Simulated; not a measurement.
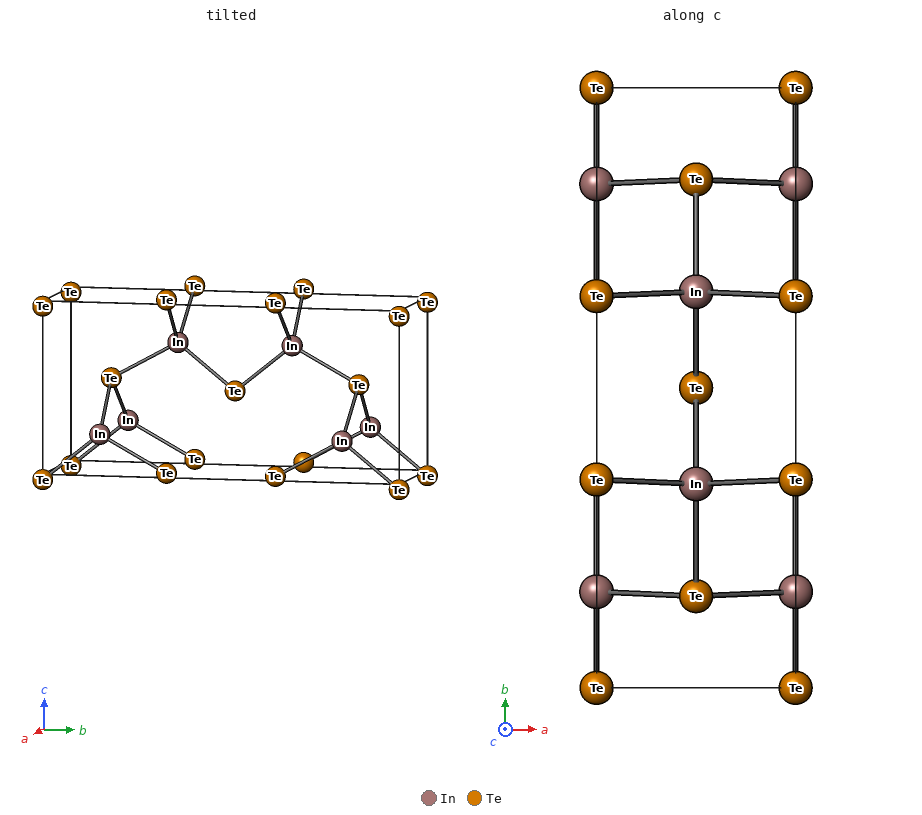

The crystal in a ball-and-stick representation, seen slightly off an axis and along the c axis. The conventional unit cell is outlined; an atom on or near a face, edge or corner is repeated at each equivalent position.

In2Te3, space group Imm2 (No. 44), a = 4.420 Å, b = 13.323 Å, c = 6.348 Å, α = 90.00°, β = 90.00°, γ = 90.00°. Starting structure: a structure listed in the Materials Project. Earlier steps of the study, as a rule a relaxation of our own, may have changed the cell and positions, so they can lie some per cent off the listed ones. It was run through an electronic-structure code as a DFT input.

This one geometry was computed with an electronic-structure code (DFT, plane waves, PAW) at five levels of theory: HSE06, PBE, r2SCAN0, PBE0 and r2SCAN. It was relaxed beforehand with r2SCAN.

**Which level gives the highest pressure at this volume, and what does that say about its equilibrium volume?**

Highest: PBE (1.1 GPa), which points to the largest equilibrium volume. Lowest, with the smallest volume: r2SCAN0 (-0.9 GPa). Levels within 0.5 GPa of each other can't be told apart.

**How does the band gap change with the level of theory?**

PBE: a gap of 0.19 eV, indirect; r2SCAN: a gap of 0.56 eV, indirect; HSE06: a gap of 0.92 eV, indirect; PBE0: a gap of 1.54 eV, indirect; r2SCAN0: a gap of 1.77 eV, indirect.

**Collect the results in a table.**

| level | cutoff (eV) | k-mesh of the run's cell | gap (eV) | pressure (GPa) |
| --- | --- | --- | --- | --- |
| HSE06 | 420 | 4×4×4 | 0.92 | -0.2 |
| PBE | 420 | 8×8×8 | 0.19 | 1.1 |
| r2SCAN0 | 500 | 4×4×4 | 1.77 | -0.9 |
| PBE0 | 420 | 4×4×4 | 1.54 | -0.3 |
| r2SCAN | 500 | 8×8×8 | 0.56 | 0.0 |

Gaps are taken on the k-mesh, the band path or extra points of each run.

Wall time of the runs with 5 atoms in the input: PBE band structure, 28 s; r2SCAN single point, 46 s; HSE06 single point, 4.2 min; PBE0 single point, 4.6 min; r2SCAN0 single point, 6.9 min. They ran on 4 threads of Arm Neoverse V1. Launch command: `dft run input.yaml --threads 4 --pin off --max-ram 5529MiB --backend cpu --events-out ev --progress --plain --runs-dir out`. The times give a sense of scale, and aren't a controlled comparison. The hosts were shared, so the times are rough. The program was a development build.
